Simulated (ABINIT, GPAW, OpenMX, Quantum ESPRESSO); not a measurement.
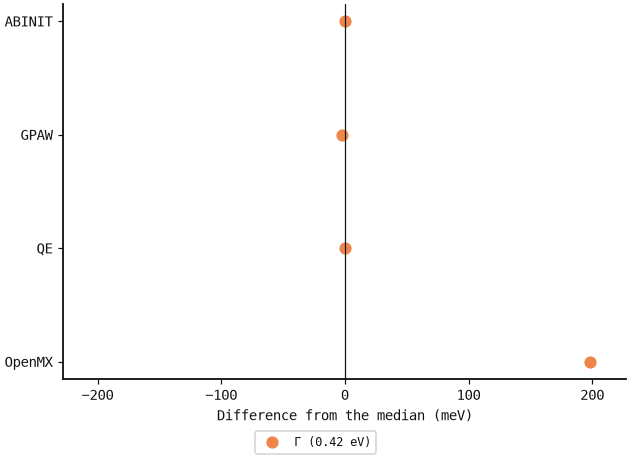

Lowest conduction level at Γ, counted from the valence-band top at Γ, for wurtzite CdSe, space group P6_3mc, 4 atoms in the cell; a = 4.300 Å, c = 7.020 Å (hexagonal axes). Four programs ran LDA (no spin polarisation, no spin-orbit coupling) on the same cell and 5×5×3 k mesh. The plot shows each result less the median of the plane-wave runs, which the legend gives.

What spread should one expect between these programs?

Answer. The plane-wave programs (ABINIT, GPAW and Quantum ESPRESSO) agree within 3 meV at this point; their potentials differ as well, also in the shells treated as valence. OpenMX departs by +198 meV (at Γ).

```csv
program,kind,valence electrons,Γ (eV)
OpenMX,local basis,36,0.619
Quantum ESPRESSO,plane waves,72,0.421
GPAW,plane waves,36,0.419
ABINIT,plane waves,72,0.421
```

Settings. OpenMX 2013 LDA set, Cd7.0-s3p2d2, Se7.0-s3p2d2, grid cutoff 500 Ry, Fermi-Dirac smearing of 0.05 eV (OpenMX). PseudoDojo 0.4.1 SR LDA standard, 1388 eV cutoff, Fermi-Dirac smearing of 0.05 eV (Quantum ESPRESSO 7.5). PAW data sets generated in the run's folder for this functional, 510 eV cutoff, Fermi-Dirac smearing of 0.01 eV (GPAW). PseudoDojo NC SR LDA v0.4.1 standard, 1388 eV cutoff, Fermi-Dirac smearing of 0.05 eV (ABINIT).

Spin-orbit coupling is left out, which matters for Se. LDA, GGA and most meta-GGA functionals understate gaps. The k mesh is coarse. OpenMX: the basis of atomic orbitals isn't converged, which shifts gaps and empty levels.

Wall-clock times with 4 atoms in the input: LDA single point in Quantum ESPRESSO, 90 s on one thread. The hosts were shared with other jobs.
